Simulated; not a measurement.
**Ta$_{3}$N (slab): density, localisation and related maps**

The calculation's input:

```
crystal:
  lattice:
    - [2.9274048678, 0.0, 0.0]
    - [-1.4637024339, 2.5352069827, 0.0]
    - [0.0, 0.0, 21.7804321296]
  atoms:
    - { symbol: Ta, position: [0.6666666667, 0.3333333333, 0.1836510853] }
    - { symbol: Ta, position: [0.3333333333, 0.6666666667, 0.293392529] }
    - { symbol: Ta, position: [0.0, 0.0, 0.4031339726] }
    - { symbol: "N", position: [0.1111111111, -0.1111111111, 0.5624512892], spin: 3.0 }
basis:
  ecutwfc: 420
kpoints:
  mp_grid: { grid: [9, 9, 1] }
hamiltonian:
  xc: lda
  pseudopotentials: { kind: paw, paw: { folder: soft_1 } }
scf:
  occupations: { method: gaussian, width: 0.1 }
output:
  forces: true
  eigenvalues: true
  populations: true
  write_density: true
  write_potential: true
  elf: true
  volumetric_format: npy
magnetization:
  spin_polarized: true
efield:
  axis: 3
  dipole_correction: true
  ramp_width: 0.04
```

Launched as:

```sh
dft run input.yaml --threads 1 --pin off --max-ram 3072MiB --backend cpu --events-out ev --progress --plain --runs-dir out
```

A point of a scan over the structure, not its minimum; not relaxed (largest force 0.6 eV/Å); PAW files of the earlier set (soft_1); spin-polarised.

Theory: DFT LDA, scalar-relativistic, plane waves, PAW.

The density is the valence pseudo-density of a PAW calculation; it isn't the true density close to the nuclei.

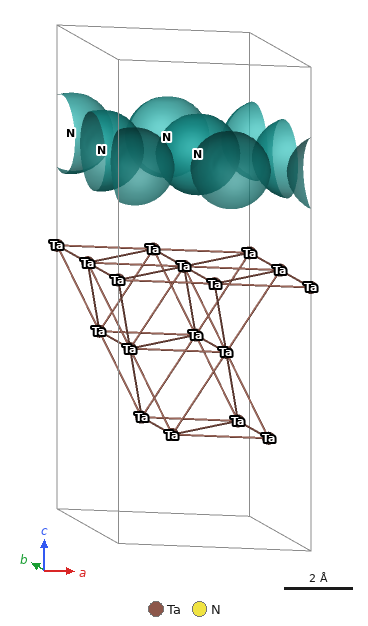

Figure 1. Isosurface of the spin density at +0.05 e/Å³ (teal), seen slightly off an axis. Sticks mark near contacts.

> Describe the spin distribution.

The largest spin moments sit on N: +2.6 μB in one cell of 4 atoms, with smaller moments on other sites: Ta (up to −0.07 μB): a single local moment. The cell of the calculation (4 atoms) carries 2.8 μB of net spin moment.

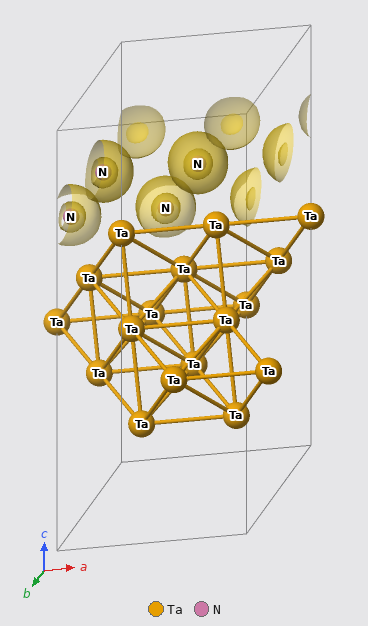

Figure 2. Isosurface of the ELF at 0.8 (yellow), seen at an oblique angle. Only the valence region is drawn (cores and ρ < 0.01 e/Å³ removed). Sticks mark near contacts.

> Identify the bonds, lone pairs and shells in this picture.

The surface consists of one region wrapped around N (its valence shell), counted in one cell of 4 atoms. Counts are for one cell; the picture repeats the cell along the surface. Along the contacts the grid gives the following. Ta–Ta (2.93 Å): the ELF is about 0.35 at the midpoint. N–N (2.93 Å): the ELF is about 0.05 at the midpoint: no localised pair shows between them.

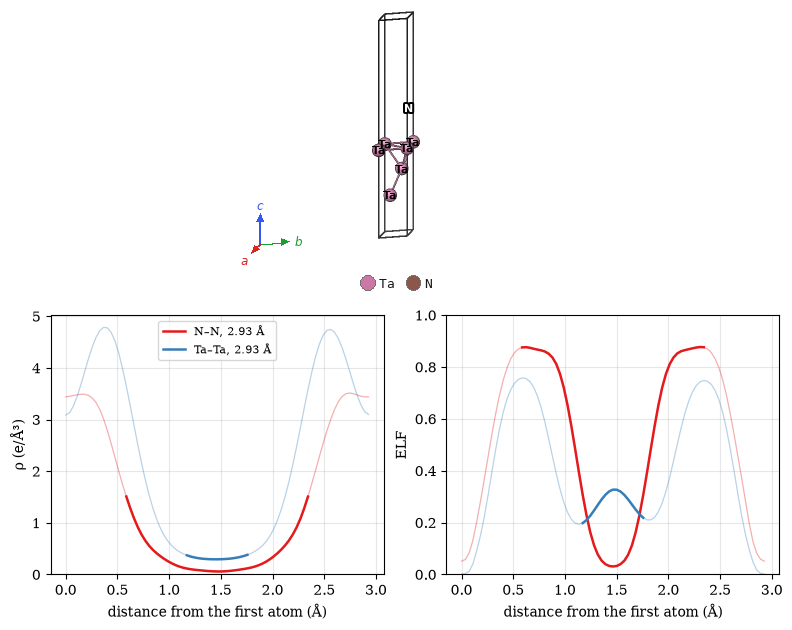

Figure 3. Valence pseudo-density and ELF along straight lines between neighbouring atoms. Thin, pale parts lie inside the atomic spheres. The structure is drawn too.

> Compare the contacts.

N–N (2.93 Å): ρ is about 0.06 e/Å³ halfway; the ELF is about 0.05 at the midpoint: no localised pair shows between them.
Ta–Ta (2.93 Å): ρ at the midpoint is about 0.29 e/Å³; the ELF is about 0.35 at the midpoint.

> Metal or insulator at this level of theory?

It is metallic or semimetallic at this level of theory: no gap opens.

Timing: the LDA single point behind this (4 atoms in its input) needed 60 s on one thread of Arm Neoverse V2, with a peak memory of 0.44 GiB. The host was shared, and the program was a development build.
